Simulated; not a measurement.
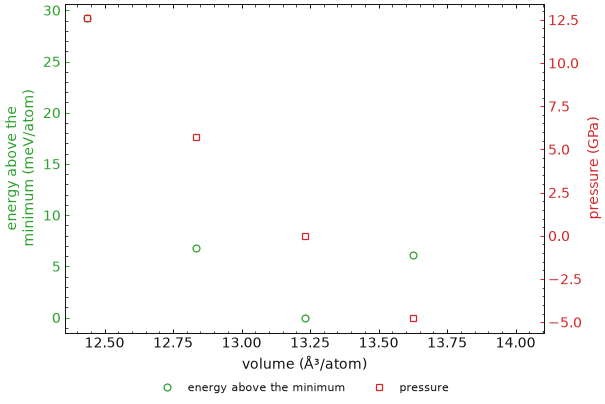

The plot gives the computed energy above the minimum and pressure against volume for CuPd, space group Pm-3m (No. 221).

The given structure:
```xyz
2
Lattice="2.9798 0.0000 0.0000 0.0000 2.9798 0.0000 0.0000 0.0000 2.9798" Properties=species:S:1:pos:R:3 pbc="T T T"
Cu    0.0000    0.0000    0.0000
Pd    1.4899    1.4899    1.4899
```

Calculation: third-order Birch-Murnaghan fit to density functional energies at scaled volumes of the given relaxed cell, shape and atoms relaxed at each volume (as far as symmetry leaves them free); energies count from the fitted minimum; plane waves with PAW datasets, Γ-centred k mesh. Level: r2SCAN, no spin polarisation.

- wave cutoff: 500 eV
- k mesh: 14×14×14
- occupations: Gaussian
- smearing width: 0.1 eV

The point at volume 14.023 Å³/atom is left out of the plot. What does the calculation give there?

| volume (Å³/atom) | energy above the minimum (meV/atom) | pressure (GPa) |
| --- | --- | --- |
| 14.023 | 22.8 | −8.65 |

Wall-clock times with 2 atoms in the input, where recorded: r2SCAN single point (4 runs), 10 to 11 s each on one thread (processor not recorded); r2SCAN cell relaxation, 54 s on one thread of Arm Neoverse N1. Each time covers all that its run computed. Some hosts were shared, so the times are rough. The program was a development build.
